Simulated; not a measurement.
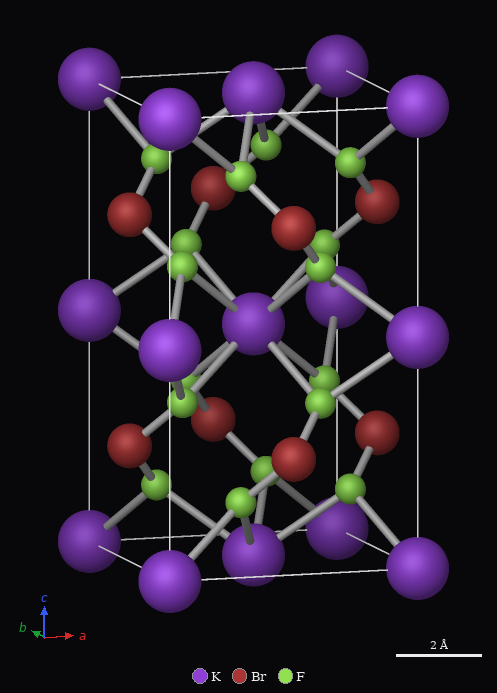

An orthographic ball-and-stick view of the structure, slightly off an axis. The edges of the conventional unit cell are marked.

Contacts drawn as bonds: Br–F up to 2.05 Å, F–K up to 3.38 Å (cut-off distances).

The composition is KBrF4.

> Describe the environment of the F atoms.

Each F has two K and one Br (about 2.8 Å to K, 1.8 Å to Br).

> How far does the bonding extend?

With all bonds counted the structure is a three-dimensional framework. Leaving out the bonds to K, what remains is separate BrF4 groups.

Its origin is a structure as deposited in the Crystallography Open Database. Earlier steps of the study may have refined or changed the cell and positions. It was the input of a calculation with the program.

At this level of theory the cell isn't at rest (compressed, at 20 GPa and force components up to 4.4 eV/Å), so its distances can differ from those at equilibrium, the more so the softer the solid.

Timing: the run behind this (12 atoms in its input) needed 61 s of wall time on 2 threads (processor not recorded). The program was a development build.
